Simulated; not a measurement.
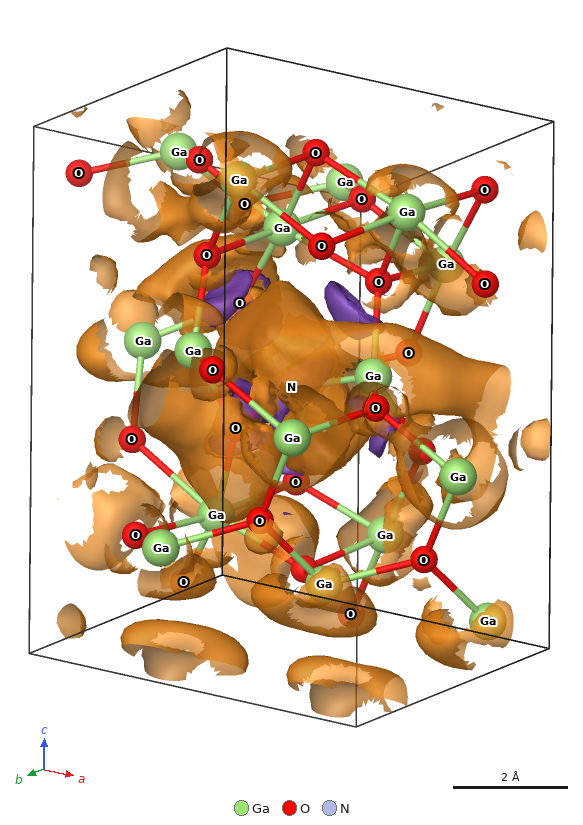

The picture shows: Interstitial N in Ga2O3 (40-site supercell, charge −1 at the neutral defect's positions). Change of density from the neutral defect, for each electron added, positive where density is gained: orange surfaces at +0.004 and purple ones at −0.004 1/Å³, in the supercell (defect at the centre) seen at an oblique angle (the regions close to the nuclei are left out). Cores are masked to 0.8 Å (Ga), 0.6 Å (O) and 0.6 Å (N).

Host space group C2/m; k mesh 2×2×1, Gaussian smearing of 0.05 eV; spin-polarised; the charge is compensated by a uniform background, with no correction for the cell's size. The N atom has relaxed 0.9 Å away from where it was put; distances are from its end position. Periodic copies of the defect are only 6.1 Å apart, so its states may overlap. The defect started at one place with small seeded moments; other sites and spin states weren't tried.

The calculation used an electronic-structure code, DFT PBE, scalar-relativistic, plane waves, PAW.

In a PAW calculation such maps are meaningful between the atoms, not at the nuclei.

Does the defect hold the charge?

Answer. The map is the change of the whole density, so it holds the host's screening as well as the carrier: about 20 % of it stands above the even share that like atoms far from the site hold, and about 20 % lies on the two atoms within 1.6 Å of the site, out of 41. The largest shares are on the N atom at the site (15 %) and one O atom 1.4 Å from the site (under 10 %).
- Shares are sums over atomic cells sized by the Bader volumes.
- The moment goes from 1.0 to 0.5 μB; a value that isn't whole means levels partly filled, by the smearing or over the k-points.
- The charged cell has no gap at its Fermi level and the moment changes by less than the charge: the charge is exchanged largely with partly filled bands or levels, so in this small cell it isn't a clean charge state of the defect, whatever the isolated defect does.

Run times: 4 timed runs behind this (inputs of 40 to 41 atoms) took 6.2 s to 3.7 min of wall time each, on 4 threads of Arm Neoverse V2. Launch command: `dft run input.yaml --threads 4 --pin off --max-ram 10240MiB --backend cpu --events-out ev --progress --plain --runs-dir out`. The machines were shared with other jobs. The program was a development build.
